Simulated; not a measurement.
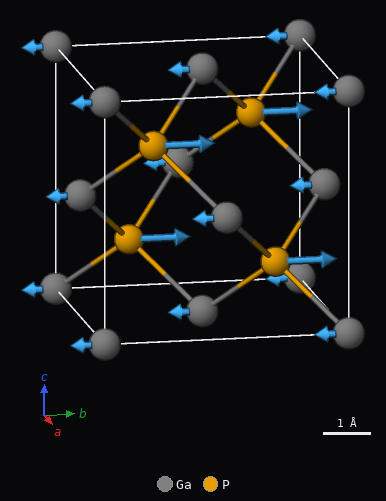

The lowest optical mode of solid GaP, space group F-43m (No. 216), at the zone centre. The blue arrows give the relative displacements of the atoms. The picture is a ball-and-stick view of the conventional cell (4 times the calculation's cell), seen slightly off an axis. Lengths and directions refer to the drawn axes.

Method: DFT LDA, scalar-relativistic, plane waves, PAW.

Input file:
```yaml
crystal:
  lattice:
    - [0.0, 2.6956501113, 2.6956501113]
    - [2.6956501113, 0.0, 2.6956501113]
    - [2.6956501113, 2.6956501113, 0.0]
  atoms:
    - { symbol: Ga, position: [0.0, 0.0, 0.0] }
    - { symbol: P, position: [0.75, 0.75, 0.75] }
basis:
  ecutwfc: 420
kpoints:
  mp_grid: { grid: [8, 8, 8] }
hamiltonian:
  xc: lda
scf:
  occupations: { method: fixed }
output:
  eigenvalues: true
phonons:
  method: dfpt
  dielectric: true
  rigid_motions: translations
  eigenvectors: true
```

Run as
```bash
dft run input.yaml --threads 1 --pin off --max-ram 3072MiB --backend cpu --events-out ev --progress --plain --runs-dir out
```

Frequencies are those without the non-analytic (LO–TO) term.

Is this crystal at a minimum with respect to the drawn distortion?

Yes: this softest mode has a real frequency, and so have all others here. That speaks for this wave vector alone: the rest of the zone isn't judged here. This is the T₂ mode (triply degenerate; one member of the set is drawn) at 10.9 THz, the only optical level, infrared- and Raman-active by symmetry. The P sublattice moves against the Ga sublattice, along b; the kinetic energy is shared as P 69 %, Ga 31 %. Its infrared intensity is 14 (D/Å)²/amu for the set. The value is the transverse one; the longitudinal partner lies at 395 cm⁻¹.

Run time: a run of the LDA phonon calculation behind this took 51 s on one thread of Arm Neoverse V1, with a peak memory of 0.51 GiB. The host was shared with other jobs. The program was a development build.
